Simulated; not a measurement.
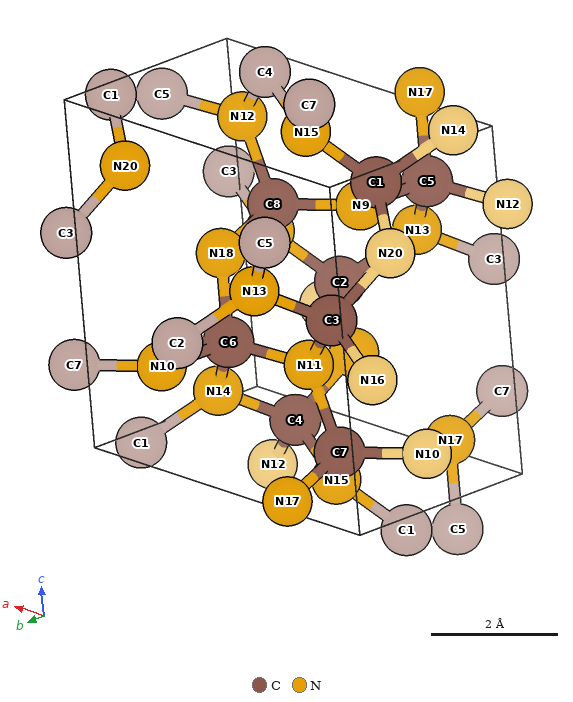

**Figure 1.** The structure (ball-and-stick view of the cell of the calculation, seen at an oblique angle; neighbours outside the cell are drawn fainter; atoms are numbered from 1 in the order of the input). Near neighbours in the crystal (not all of them lie inside the picture): C has 4 N at 1.44 to 1.49 Å; N has 3 C at 1.45 to 1.49 Å; N has 2 C at 1.44 Å.

## What a change does: single-point calculation on C₂N₃

System: C₂N₃ (20 atoms in the cell).
Method of run 1: DFT PBE, scalar-relativistic, plane waves, PAW, spin-polarised.

The structure derives from a Materials Project entry. Text and figures count atoms from 1; the logs count them from 0 in places.

## The input, run 1
```yaml
crystal:
  lattice:
    - [0.0, 4.4648800249, 0.0]
    - [-3.7924859892, 2.2324400124, 4.0004697006]
    - [3.7924859892, 2.2324400124, 4.0004697006]
  atoms:
    - { symbol: C, position: [0.0908859458, 0.5802705581, 0.9177665131] }
    - { symbol: C, position: [0.5908859458, 0.0802705581, 0.4177665131] }
    - { symbol: C, position: [0.0908859458, 0.9177665131, 0.5802705581] }
    - { symbol: C, position: [0.5908859458, 0.4177665131, 0.0802705581] }
    - { symbol: C, position: [0.161076983, 0.1677665131, 0.8302705581] }
    - { symbol: C, position: [0.661076983, 0.6677665131, 0.3302705581] }
    - { symbol: C, position: [0.161076983, 0.8302705581, 0.1677665131] }
    - { symbol: C, position: [0.661076983, 0.3302705581, 0.6677665131] }
    - { symbol: "N", position: [0.2940544368, 0.374283988, 0.7639968261] }
    - { symbol: "N", position: [0.7940544368, 0.874283988, 0.2639968261] }
    - { symbol: "N", position: [0.2940544368, 0.7639968261, 0.374283988] }
    - { symbol: "N", position: [0.7940544368, 0.2639968261, 0.874283988] }
    - { symbol: "N", position: [0.3176647491, 0.0139968261, 0.624283988] }
    - { symbol: "N", position: [0.8176647491, 0.5139968261, 0.124283988] }
    - { symbol: "N", position: [0.3176647491, 0.624283988, 0.0139968261] }
    - { symbol: "N", position: [0.8176647491, 0.124283988, 0.5139968261] }
    - { symbol: "N", position: [0.2403224537, 0.0446821147, 0.0446821147], spin: 0.46 }
    - { symbol: "N", position: [0.7403224537, 0.5446821147, 0.5446821147], spin: 0.46 }
    - { symbol: "N", position: [0.4203133169, 0.2946821147, 0.2946821147], spin: 0.46 }
    - { symbol: "N", position: [0.9203133169, 0.7946821147, 0.7946821147], spin: 0.46 }
  symmetry: { detect: false }
basis:
  ecutwfc: 420
kpoints:
  mp_grid: { grid: [4, 4, 4], shift: [0.5, 0.5, 0.5] }
hamiltonian:
  xc: pbe
scf:
  occupations: { method: gaussian, width: 0.1 }
output:
  forces: true
  stress: true
  eigenvalues: true
  populations: true
magnetization:
  spin_polarized: true
```

Launched with:
```bash
dft run input.yaml --threads 4 --pin off --max-ram 2560MiB --backend cpu --events-out ev --progress --plain --runs-dir out
```

Hardware: 4 threads of Intel Xeon @ 2.30GHz, 28 GiB of memory available, shared host.

## Output, shortened to warnings, some set-up lines, iterations and results (run 1)
```
Basis set: ecut = 420 eV, 2647 PW (Γ), exchange–correlation on 60×80×80 points (8 copies of the dense FFT grid, shifted against one another)
Symmetry: 1 space group operations
k-points: 32 of 64 (time reversal used)
Initial density: superposition of atomic densities (chi_scale 0.1, normalization cell)
[...]
SCF iter   1: F=—  HF=-6604.905497 eV  |F-HF|=—  |Δ(HF+E_count)|=         —  Δρ=7.87e-2 (↑7.87e-2 ↓7.18e-2)  dr2=1.95e1  dr2_m=2.72e-1  M=2.326 μB ∫|m|=2.363 μB  β_m=1.00  …
SCF iter   2: F=—  HF=-6601.478242 eV  |F-HF|=—  |Δ(HF+E_count)|=    3.43e0  Δρ=5.41e-2 (↑5.41e-2 ↓4.63e-2)  dr2=8.06e0  dr2_m=1.69e-1  M=3.147 μB ∫|m|=3.184 μB  β_m=1.00  …
SCF iter   3: F=—  HF=-6599.559698 eV  |F-HF|=—  |Δ(HF+E_count)|=    1.92e0  Δρ=1.96e-2 (↑1.93e-2 ↓1.96e-2)  dr2=1.09e0  dr2_m=3.28e-2  M=3.526 μB ∫|m|=3.584 μB  β_m=1.00  …
SCF iter   4: F=—  HF=-6599.444630 eV  |F-HF|=—  |Δ(HF+E_count)|=   1.15e-1  Δρ=5.60e-3 (↑4.96e-3 ↓5.60e-3)  dr2=6.96e-2  dr2_m=9.54e-3  M=3.721 μB ∫|m|=3.802 μB  β_m=1.00  …
SCF iter   5: F=—  HF=-6599.491502 eV  |F-HF|=—  |Δ(HF+E_count)|=   4.69e-2  Δρ=3.92e-3 (↑3.50e-3 ↓3.92e-3)  dr2=2.65e-2  dr2_m=2.20e-3  M=3.809 μB ∫|m|=3.906 μB  β_m=1.00  …
SCF iter   6: F=—  HF=-6599.539988 eV  |F-HF|=—  |Δ(HF+E_count)|=   4.85e-2  Δρ=1.22e-3 (↑1.22e-3 ↓1.06e-3)  dr2=3.99e-3  dr2_m=3.77e-4  M=3.840 μB ∫|m|=3.950 μB  β_m=0.30  …
SCF iter   7: F=—  HF=-6599.553564 eV  |F-HF|=—  |Δ(HF+E_count)|=   1.36e-2  Δρ=9.35e-4 (↑9.35e-4 ↓7.98e-4)  dr2=1.51e-3  dr2_m=4.49e-4  M=3.856 μB ∫|m|=3.968 μB  β_m=0.65  …
SCF iter   8: F=—  HF=-6599.568857 eV  |F-HF|=—  |Δ(HF+E_count)|=   1.53e-2  Δρ=4.71e-4 (↑4.67e-4 ↓4.71e-4)  dr2=3.15e-4  dr2_m=1.90e-4  M=3.895 μB ∫|m|=4.018 μB  β_m=0.75  …
SCF iter   9: F=—  HF=-6599.569182 eV  |F-HF|=—  |Δ(HF+E_count)|=   3.25e-4  Δρ=2.63e-4 (↑1.82e-4 ↓2.63e-4)  dr2=1.27e-4  dr2_m=3.87e-5  M=3.906 μB ∫|m|=4.035 μB  β_m=0.87  …
SCF iter  10: F=—  HF=-6599.569239 eV  |F-HF|=—  |Δ(HF+E_count)|=   5.75e-5  Δρ=1.28e-4 (↑7.34e-5 ↓1.28e-4)  dr2=5.51e-5  dr2_m=2.52e-6  M=3.910 μB ∫|m|=4.041 μB  β_m=0.76  …
SCF iter  11: F=—  HF=-6599.569227 eV  |F-HF|=—  |Δ(HF+E_count)|=   1.16e-5  Δρ=2.21e-5 (↑1.97e-5 ↓2.21e-5)  dr2=1.83e-6  dr2_m=1.53e-7  M=3.911 μB ∫|m|=4.042 μB  β_m=0.88  …
SCF iter  12: F=—  HF=-6599.569228 eV  |F-HF|=—  |Δ(HF+E_count)|=   5.78e-7  Δρ=7.13e-6 (↑5.56e-6 ↓7.13e-6)  dr2=1.71e-7  dr2_m=2.55e-8  M=3.911 μB ∫|m|=4.042 μB  β_m=0.94  …
SCF iter  13: F=-6599.569228 eV  HF=-6599.569228 eV  |F-HF|=1.17e-8  |Δ(HF+E_count)|=   6.53e-8  Δρ=2.33e-6 (↑2.33e-6 ↓2.15e-6)  dr2=2.79e-8  dr2_m=9.54e-10  M=3.911 μB …
SCF 1 converged in 13 iterations: F = -6599.569228 eV  dr2 = 2.79e-8
SCF converged after 13 iterations
Magnetization: 3.9107 μB (47.9553 up, 44.0447 down)
Absolute magnetization: 4.0426 μB (∫|ρ↑−ρ↓|, with the PAW one-centre terms)
Spin contamination: 0.0170 ħ² per cell (⟨S²⟩ above its minimum at these occupations)
Per-site moments (μB) at R_I (Å): [(-0.0035749819950344876, 0.595313967554917), (-0.003574954419856899, 0.595313967554917), (-0.003574979681133044, 0.595313967554917), (-0.003574952746059098, 0.595313967554917), (-0.0034585850945513873, 0.5953139675534612), (-0.0034586804663633446, …
Free energy (F): -6599.569228 eV
Harris-Foulkes:  -6599.569228 eV  (|F-HF|=1.17e-8)
Internal energy: -6599.557913 eV  (E = F + TS)
E sigma→0 (E₀):  -6599.563571 eV
Entropy (-TS):   -0.011315 eV (-0.566 meV/atom)
Fermi energy:    9.612136 eV
--- Per-component energies (eV) ---
  E_band       = 14.969679
  E_kinetic    = 2307.877757
  E_local      = -3180.478107  (includes V_loc(G=0)·N_el)
  E_nonlocal   = 759.922739
  E_hartree    = 897.685677
  E_xc         = -1097.931304
  E_vxc        = -1383.875001  (∫ρ·V_xc dr)
  E_paw        = -2322.196236  (= ΣΔE_a)
  E_vpaw       = -283.854125  (= ΣTr[D̂ρ^β])
  E_aug_tail   = 0.001353  (compensation charges beyond the density's cutoff)
  E_ewald      = -3964.439792
  E_smearing   = -0.011315  (= −TS)
  E_closure    = 0.000000  (closes the sum)
  Σ components = -6599.569228   (vs F -6599.569228, Δ=0.00e0)
--- Forces (eV/Å), atoms counted from 1 ---
  atom   1  C     -0.00649837    -0.00033659     0.00078566
  atom   2  C     -0.00649675    -0.00033513     0.00078544
  atom   3  C      0.00649961    -0.00033439     0.00078472
  atom   4  C      0.00649793    -0.00033286     0.00078463
  atom   5  C     -0.00379986    -0.00214307     0.00540295
  atom   6  C     -0.00378076    -0.00213624     0.00540755
  atom   7  C      0.00380032    -0.00214259     0.00540605
  atom   8  C      0.00378127    -0.00213577     0.00541071
  atom   9  N      0.00688365     0.00075002     0.00384367
  atom  10  N      0.00688591     0.00074978     0.00384214
  atom  11  N     -0.00688411     0.00075071     0.00384424
[...]
```

For run 2 the input was changed thus:
```diff
-  symmetry: { detect: false }
-  occupations: { method: gaussian, width: 0.1 }
+  occupations: { method: fermi_dirac, width: 0.1034 }
```

What does this change do to the results?

The total energy of run 2 is 0.5 meV per atom higher, which measures the change of settings and not a stability. The net moment of the cell goes from 3.91 to 3.70 μB. The pressure goes from 0.00 to −0.16 GPa. The largest force goes from 0.024 to 0.071 eV/Å. The number of SCF iterations is the same. The irreducible k-points go from 32 to 20. On the same kind of shared host run 2 took about 0.6 times as long.

## Output, shortened to warnings, some set-up lines, iterations and results (run 2)
```
Warning: crystal.symmetry: narrowed to the stabiliser of the k-point mesh — unitary ops 8 → 4; excluded 4 operations that carry a point of the 4×4×4 mesh (shift [0.5, 0.5, 0.5]) off the mesh (the run samples exactly the mesh kpoints.mp_grid names, as under crystal.symmetry.detect: false, and its converged state has the mesh's symmetry, not the crystal's; ε∞, the Born charges and the force …
Basis set: ecut = 420 eV, 2647 PW (Γ), exchange–correlation on 60×80×80 points (8 copies of the dense FFT grid, shifted against one another)
Symmetry: 4 space group operations
k-points: 20 of 64 (time reversal used)
Initial density: superposition of atomic densities (chi_scale 0.1, normalization cell)
[...]
SCF iter   1: F=—  HF=-6605.037624 eV  |F-HF|=—  |Δ(HF+E_count)|=         —  Δρ=7.72e-2 (↑7.72e-2 ↓7.26e-2)  dr2=1.95e1  dr2_m=2.03e-1  M=2.049 μB ∫|m|=2.093 μB  β_m=1.00  …
SCF iter   2: F=—  HF=-6601.545799 eV  |F-HF|=—  |Δ(HF+E_count)|=    3.49e0  Δρ=5.23e-2 (↑5.23e-2 ↓4.63e-2)  dr2=8.00e0  dr2_m=1.01e-1  M=2.636 μB ∫|m|=2.680 μB  β_m=1.00  …
SCF iter   3: F=—  HF=-6599.614183 eV  |F-HF|=—  |Δ(HF+E_count)|=    1.93e0  Δρ=1.93e-2 (↑1.91e-2 ↓1.93e-2)  dr2=1.07e0  dr2_m=2.88e-2  M=3.016 μB ∫|m|=3.069 μB  β_m=1.00  …
SCF iter   4: F=—  HF=-6599.492475 eV  |F-HF|=—  |Δ(HF+E_count)|=   1.22e-1  Δρ=5.83e-3 (↑5.04e-3 ↓5.83e-3)  dr2=5.58e-2  dr2_m=1.42e-2  M=3.292 μB ∫|m|=3.361 μB  β_m=1.00  …
SCF iter   5: F=—  HF=-6599.534883 eV  |F-HF|=—  |Δ(HF+E_count)|=   4.24e-2  Δρ=4.33e-3 (↑3.58e-3 ↓4.33e-3)  dr2=2.66e-2  dr2_m=5.55e-3  M=3.456 μB ∫|m|=3.540 μB  β_m=1.00  …
SCF iter   6: F=—  HF=-6599.580309 eV  |F-HF|=—  |Δ(HF+E_count)|=   4.54e-2  Δρ=1.70e-3 (↑1.70e-3 ↓1.53e-3)  dr2=4.51e-3  dr2_m=1.58e-3  M=3.541 μB ∫|m|=3.637 μB  β_m=0.30  …
SCF iter   7: F=—  HF=-6599.594092 eV  |F-HF|=—  |Δ(HF+E_count)|=   1.38e-2  Δρ=1.39e-3 (↑1.39e-3 ↓1.38e-3)  dr2=1.78e-3  dr2_m=1.68e-3  M=3.569 μB ∫|m|=3.669 μB  β_m=0.65  …
SCF iter   8: F=—  HF=-6599.611258 eV  |F-HF|=—  |Δ(HF+E_count)|=   1.72e-2  Δρ=8.11e-4 (↑7.93e-4 ↓8.11e-4)  dr2=4.30e-4  dr2_m=6.57e-4  M=3.650 μB ∫|m|=3.764 μB  β_m=0.79  …
SCF iter   9: F=—  HF=-6599.612097 eV  |F-HF|=—  |Δ(HF+E_count)|=   8.40e-4  Δρ=4.06e-4 (↑2.44e-4 ↓4.06e-4)  dr2=2.05e-4  dr2_m=9.95e-5  M=3.685 μB ∫|m|=3.808 μB  β_m=0.90  …
SCF iter  10: F=—  HF=-6599.612204 eV  |F-HF|=—  |Δ(HF+E_count)|=   1.06e-4  Δρ=3.59e-5 (↑3.59e-5 ↓3.47e-5)  dr2=6.55e-6  dr2_m=2.28e-7  M=3.697 μB ∫|m|=3.824 μB  β_m=0.95  …
SCF iter  11: F=—  HF=-6599.612201 eV  |F-HF|=—  |Δ(HF+E_count)|=   2.96e-6  Δρ=3.56e-5 (↑2.27e-5 ↓3.56e-5)  dr2=4.63e-6  dr2_m=1.73e-7  M=3.698 μB ∫|m|=3.825 μB  β_m=0.82  …
SCF iter  12: F=—  HF=-6599.612200 eV  |F-HF|=—  |Δ(HF+E_count)|=   4.57e-7  Δρ=1.09e-5 (↑8.07e-6 ↓1.09e-5)  dr2=3.96e-7  dr2_m=3.86e-8  M=3.698 μB ∫|m|=3.825 μB  β_m=0.91  …
SCF iter  13: F=-6599.612200 eV  HF=-6599.612200 eV  |F-HF|=1.12e-8  |Δ(HF+E_count)|=   8.64e-8  Δρ=3.15e-6 (↑2.47e-6 ↓3.15e-6)  dr2=4.10e-8  dr2_m=9.96e-10  M=3.697 μB …
SCF 1 converged in 13 iterations: F = -6599.612200 eV  dr2 = 4.10e-8
SCF converged after 13 iterations
Magnetization: 3.6975 μB (47.8487 up, 44.1513 down)
Absolute magnetization: 3.8247 μB (∫|ρ↑−ρ↓|, with the PAW one-centre terms)
Spin contamination: 0.0299 ħ² per cell (⟨S²⟩ above its minimum at these occupations)
Per-site moments (μB) at R_I (Å): [(-0.003497238554057113, 0.595313967554189), (-0.0034972385540571454, 0.595313967554189), (-0.0034972385540571822, 0.595313967554189), (-0.003497238554057175, 0.595313967554189), (-0.0034595263978008297, 0.5953139675541892), (-0.003459526397800816, …
Free energy (F): -6599.612200 eV
Harris-Foulkes:  -6599.612200 eV  (|F-HF|=1.12e-8)
Internal energy: -6599.494673 eV  (E = F + TS)
E sigma→0 (E₀):  -6599.553437 eV
Entropy (-TS):   -0.117527 eV (-5.876 meV/atom)
Fermi energy:    9.665878 eV
--- Per-component energies (eV) ---
  E_band       = 14.744453
  E_kinetic    = 2307.570007
  E_local      = -3179.916079  (includes V_loc(G=0)·N_el)
  E_nonlocal   = 759.838306
  E_hartree    = 897.335051
  E_xc         = -1097.783353
  E_vxc        = -1383.691074  (∫ρ·V_xc dr)
  E_paw        = -2322.100166  (= ΣΔE_a)
  E_vpaw       = -283.723887  (= ΣTr[D̂ρ^β])
  E_aug_tail   = 0.001353  (compensation charges beyond the density's cutoff)
  E_ewald      = -3964.439792
  E_smearing   = -0.117527  (= −TS)
  E_closure    = -0.000000  (closes the sum)
  Σ components = -6599.612200   (vs F -6599.612200, Δ=0.00e0)
--- Forces (eV/Å), atoms counted from 1 ---
  atom   1  C     -0.05860258    -0.02659962     0.02151761
  atom   2  C     -0.05860258    -0.02659962     0.02151761
  atom   3  C      0.05860258    -0.02659962     0.02151761
  atom   4  C      0.05860258    -0.02659962     0.02151761
  atom   5  C      0.06059321     0.02870176     0.02477683
  atom   6  C      0.06059321     0.02870176     0.02477683
  atom   7  C     -0.06059321     0.02870176     0.02477683
  atom   8  C     -0.06059321     0.02870176     0.02477683
  atom   9  N      0.03991407    -0.01601387     0.00735871
  atom  10  N      0.03991407    -0.01601387     0.00735871
  atom  11  N     -0.03991407    -0.01601387     0.00735871
[...]
```

## The two runs side by side

```csv
quantity,run 1,run 2
outcome,converged,converged
free energy per atom (eV),−329.9785,−329.9806
"energy per atom, smearing taken to zero (eV)",−329.9782,−329.9777
gap on the mesh (eV),0.00,0.00
net moment of the cell (μB),3.91,3.70
absolute moment of the cell (μB),4.04,3.82
pressure (GPa),0.00,−0.16
largest force (eV/Å),0.024,0.071
SCF iterations,13,13
irreducible k-points,32,20
plane waves at Γ,2647,2647
wall time (shared host),21 s,13 s
```

For run 2: Warnings: the k-point mesh lowers the symmetry that the run can use.
